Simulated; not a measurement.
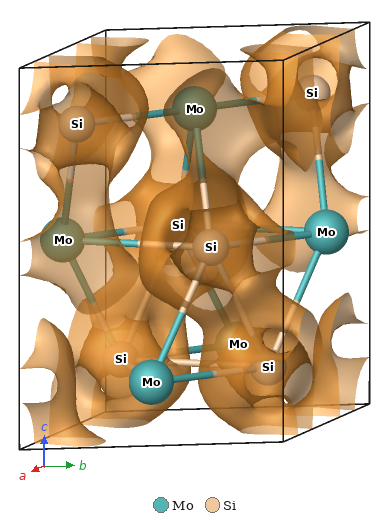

Figure 1: Si$_{2}$Mo. Isosurface of the ELF at 0.55 (orange), seen slightly off an axis. Core shells and regions of very low density are left out. Sticks mark near contacts.

Space group P6₂22; a cell that goes back to a database of computed crystals (as listed there, or changed since), not necessarily the ambient phase; computed pressure about 3 GPa in this cell.

These are results of Kohn-Sham DFT of a periodic cell, PBE, built-in PAW, not measurements.

Core electrons are frozen (PAW), and the valence fields are smoothed inside the atomic spheres.

### Describe the localisation domains.

The surface consists of channels that run through the cell in one direction, counted in one cell of 9 atoms. Regions shared between cells count once.

Values along some short contacts:
Si–Si (2.55 Å): the ELF peaks at about 0.70 between the atoms. Si–Mo (2.57 Å): the ELF peaks at about 0.70 in the valence shell of Si, 0.9 Å from its nucleus, and is about 0.40 at the midpoint.

### Metal or insulator at this level of theory?

It is gapped, with a Kohn–Sham gap of 0.62 eV at the computed k-points (the band edges may lie off the mesh, which would make the gap smaller).

Timing: a run of the PBE single point behind this (9 atoms in its input) needed 2 s (wall time) on 4 threads of Arm Neoverse V1, with a peak memory of 0.41 GiB. Command: `dft run input.yaml --threads 4 --pin off --max-ram 11264MiB --backend cpu --events-out ev --progress --plain --runs-dir out`. The host was shared, and the program was a development build.
